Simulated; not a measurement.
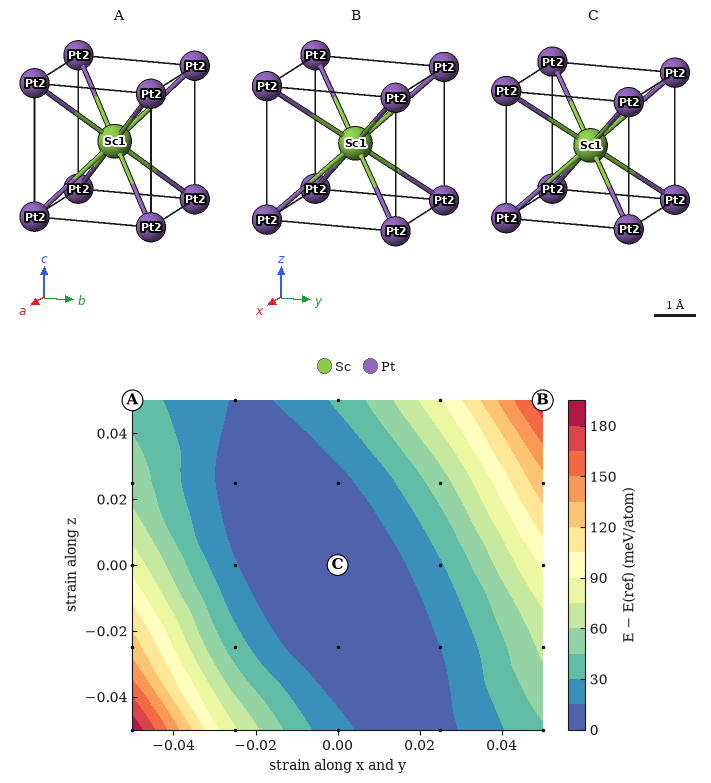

A crystal of ScPt (Pm-3m): the cell is strained equally along x and y and separately along z, with the atoms kept at their fractional coordinates. x, y and z are the Cartesian axes of the input. The map is interpolated between the computed points (dots). The lettered frames are marked on it. The picture is a ball-and-stick view of the cell of the calculation, seen slightly off an axis.

The calculation used DFT PBEsol, scalar-relativistic, plane waves, PAW. Set-up: plane-wave cutoff 420 eV; k-point mesh 14 × 14 × 14; occupations gaussian; smearing width 0.15 eV; no spin polarisation. Energies (free energies at the smearing named) are counted from the cell as listed in its source, which wasn't relaxed.

**Where is the lowest point of the map, and what else does it tell?**

In pairs of (strain along x and y; strain along z): the lowest computed point lies at (0.000, 0.000) (0.0 meV/atom), the highest at (−0.050, −0.050) (191.4 meV/atom). The valley is tilted: raising the in-plane strain is made harder by raising the strain along z. Over the ranges scanned the energy rises more along the first axis, the in-plane strain. The pressure runs from −16.7 GPa at (0.050, 0.050) to 30.0 GPa at (−0.050, −0.050). The frames lie at A (−0.050, 0.050): 37.6 meV/atom, B (0.050, 0.050): 174.8 meV/atom, C (0.000, 0.000): 0.0 meV/atom.

Timing: 25 of the runs behind this (PBEsol single point; inputs of 2 atoms) took 3.1 to 10 s of wall time each (median 7.5 s), on one thread of Arm Neoverse V1 or Arm Neoverse V2. Launch command: `dft run input.yaml --threads 1 --pin off --max-ram 2560MiB --backend cpu --events-out ev --progress --plain --runs-dir out`. The hosts were shared, and the program was a development build.
